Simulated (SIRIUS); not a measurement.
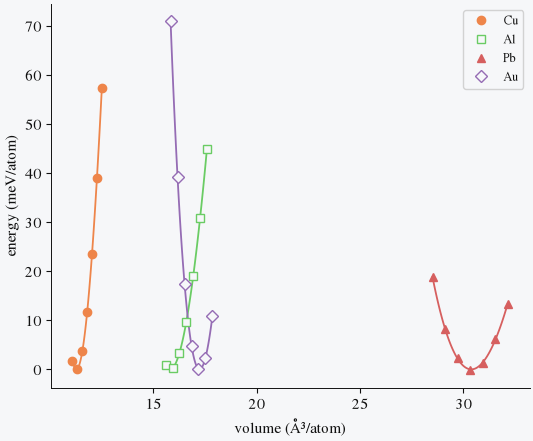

Energy against volume, with one curve for each element, for Al, Au, Cu and Pb (all in space group Fm-3m (No. 225)).

Settings that differ: Cu: k mesh 13×13×13; Al: k mesh 11×11×11; Pb: k mesh 9×9×9; Au: k mesh 11×11×11.

The fitted equilibrium volumes, smallest first, are Cu 11.292, Al 15.819, Au 17.244, Pb 30.377 Å³/atom. The fitted bulk moduli, smallest first, are Pb 46.5, Al 87.3, Au 167.3, Cu 172.7 GPa.

Computed with SIRIUS 7.12.0: all-electron LAPW DFT, no spin polarisation; energies at scaled volumes of the given cell, shape and fractions fixed, counted from the fit's minimum, third-order Birch-Murnaghan fit. Level: PBE with D3(BJ).

- occupations: Fermi–Dirac
- smearing width: 0.05 eV
- potentials: all electron FP LAPW

Note: spin-orbit coupling left out, heavy elements (Pb, Au).

Time and hardware: 4 timed runs behind this (PBE+D3(BJ) equation of state) took 87 s to 4.8 min of wall time each, on one thread of various AMD EPYC and Arm Neoverse processors. The hosts were shared, so the times are rough.
